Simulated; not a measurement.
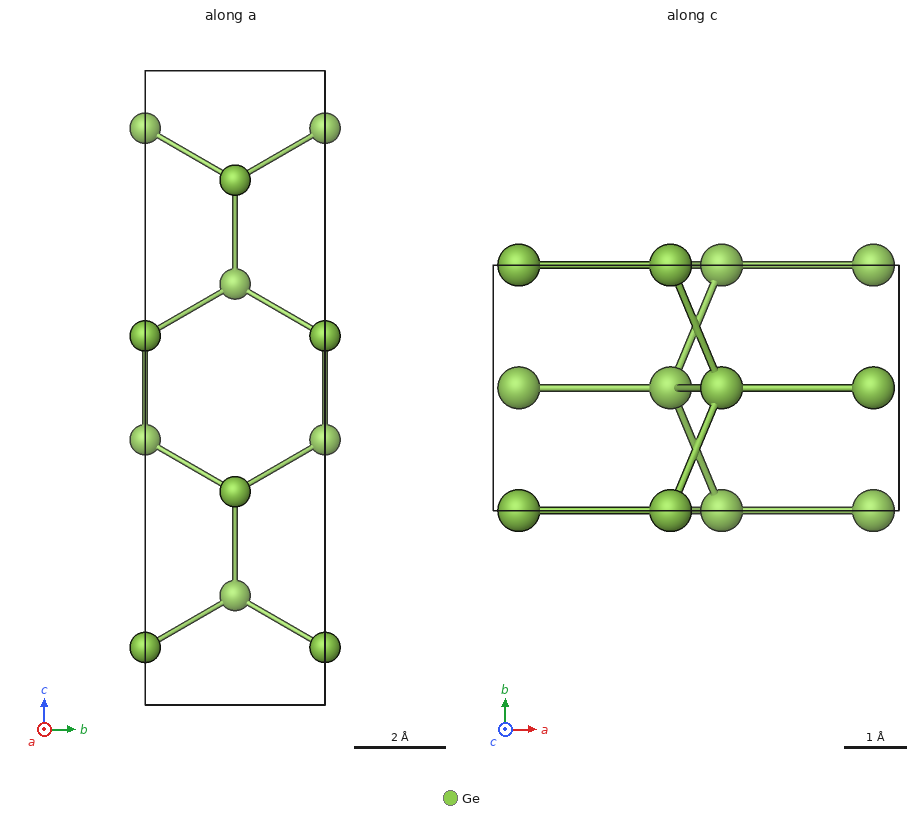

Drawn in the ball-and-stick manner and seen along the a axis and along the c axis. Atoms at the boundary of the conventional unit cell (the box) are drawn once for each face, edge or corner they touch.

Ge, space group Pmma (No. 51), a = 6.60 Å, b = 4.00 Å, c = 14.09 Å, α = 90.00°, β = 90.00°, γ = 90.00°.

The numbers come from DFT r2SCAN, scalar-relativistic, plane waves, PAW, using plane-wave cutoff 500 eV, k-points about 0.20 Å⁻¹ apart, Gaussian smearing of 0.03 eV, no spin polarisation.

Metal or not?

Answer. A semiconductor at this level, with a gap of 0.10 eV on the k-mesh (the true edges may lie between mesh points, so the gap can be somewhat smaller).

How far is the cell from zero pressure?

Answer. The computed pressure is -0.9 GPa (stretched: it would shrink). The stress isn't hydrostatic: its largest component is 1.9 GPa in size.

Origin of the cell: a structure listed in the Materials Project. The crystal was then opened or pressed together across a cut. An electronic-structure calculation with the program was run on it.

At this level of theory the run's own cell isn't at rest (forces up to 1.0 eV/Å), so its distances can differ from those at equilibrium, the more so the softer the solid.

Time and hardware: the r2SCAN single point behind this (16 atoms in its input) took 33 s of wall time on 2 threads of Intel Xeon 6975P-C (Granite Rapids), with a peak memory of 2.4 GiB. Launch command: `dft run input.yaml --threads 2 --pin off --max-ram 5120MiB --backend cpu --events-out ev --progress --plain --runs-dir out`. The host was shared, and the program was a development build.
